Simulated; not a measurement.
Input

```
crystal:
  lattice:
    - [0.0, 3.039, 3.039]
    - [3.039, 0.0, 3.039]
    - [3.039, 3.039, 0.0]
  atoms:
    - { symbol: Hg, position: [0.005278, -0.008252, 0.010927] }
    - { symbol: Se, position: [0.75446, 0.734836, 0.760528] }
hamiltonian:
  xc: pbe
  pseudopotentials: { kind: paw }
kpoints:
  mp_grid: { grid: [8, 8, 8] }
scf:
  occupations: { method: fermi_dirac, width: 0.05 }
output:
  forces: true
  stress: true
  eigenvalues: true
  write_density: true
  write_potential: true
  elf: true
  volumetric_format: npy
```

Launched as:

```sh
dft run input.yaml --threads 1 --pin off --max-ram 2560MiB --backend cpu --events-out ev --progress --plain --runs-dir out
```

Below, planes, directions and counts refer to the conventional cell (a = 7.44 Å, b = 4.30 Å, c = 4.30 Å, α = 90.00°, β = 125.26°, γ = 90.00°).

Space group Cm (the run itself found P1); changed on purpose from its base cell (atoms moved at random by about 0.05 A); computed pressure about 5 GPa in this cell.

These are results of an electronic-structure code, Kohn-Sham DFT of a periodic cell, PBE, built-in PAW, not measurements.

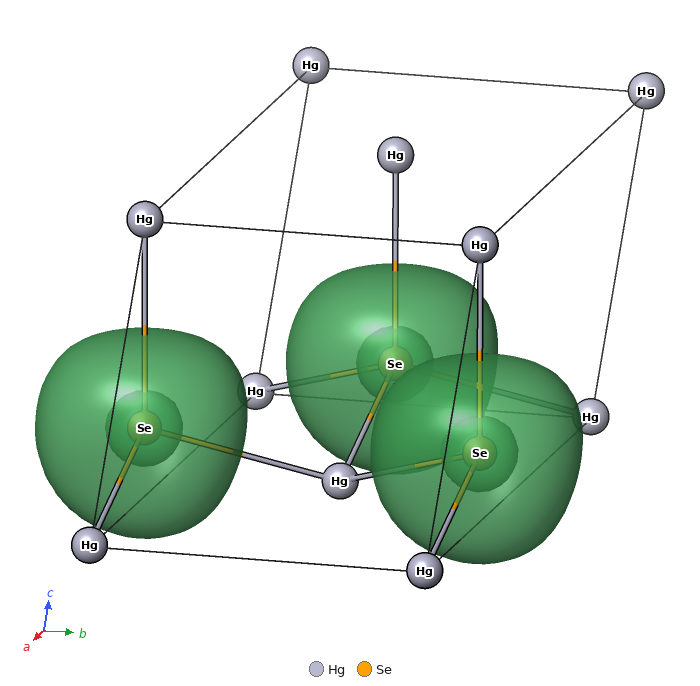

HgSe. Isosurface of the ELF at 0.55 (green), seen slightly off an axis. Only the valence region is drawn (cores and ρ < 0.01 e/Å³ removed). Sticks mark near contacts.

In a PAW calculation such maps are meaningful between the atoms, not at the nuclei.

Q: Describe the localisation domains.

A: The surface consists of two regions wrapped around Se (the valence shell of each), counted in one cell of 4 atoms. Regions shared between cells count once. Along the contacts the grid gives the following. Hg–Se (2.61 Å): the ELF is about 0.35 at the midpoint and 0.25 at its lowest between the atoms. Hg–Se (2.66 Å): the ELF is about 0.35 at the midpoint and 0.20 at its lowest between the atoms.

Run time: a run of the PBE single point behind this (2 atoms in its input) took 24 s of wall time on one thread of Intel Xeon at 2.3 GHz, with a peak memory of 0.59 GiB. The host was shared with other jobs. The program was a development build.
